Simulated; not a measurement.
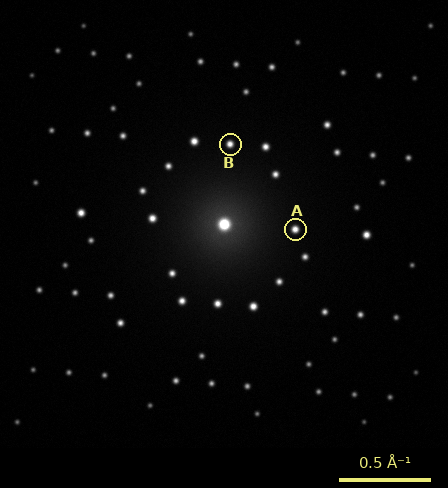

Computed electron diffraction pattern, 120 kV, single scattering only, B = 0.8 Å². Two individuals of a reflection twin are superposed (a geometric construction: whether this twin forms is not tested; the second individual is smaller and so fainter). Crystal: W, space group Pm-3n (No. 223), a = 5.078 Å, zone axis [210]. Structure: coordinates from a relaxation with DFT, PBE, plane waves (420 eV) with PAW, scalar-relativistic.

```csv
atom,site,symmetry,x,y,z
W,2a,m-3.,0.0000,0.0000,0.0000
W,6c,-4m.2,0.0000,0.5000,0.2500
```

In the first individual spot A is 0 0 -2 and spot B is -1 2 0.

> Find the twin plane.

(1-2-1). The spot positions of the combined pattern are mirror-symmetric about the row through 1 -2 -1 (d = 2.073 Å), which both individuals share, while a single individual has only symmetry 2mm without that mirror line. Friedel's law adds the mirror line at right angles, so a twin on (1-25) would give the same picture; the more widely spaced plane was used.

> Which other reflections coincide?

Off the common row, 1 -2 -4, 2 -4 1, 1 -2 5 and their kin fall on spots of the second individual; about 25 % of the first individual's visible spots are shared.

Time and hardware: the PBE relaxation behind this (8 atoms in its input) took 18 s of wall time on 2 threads (processor not recorded). The program was a development build.
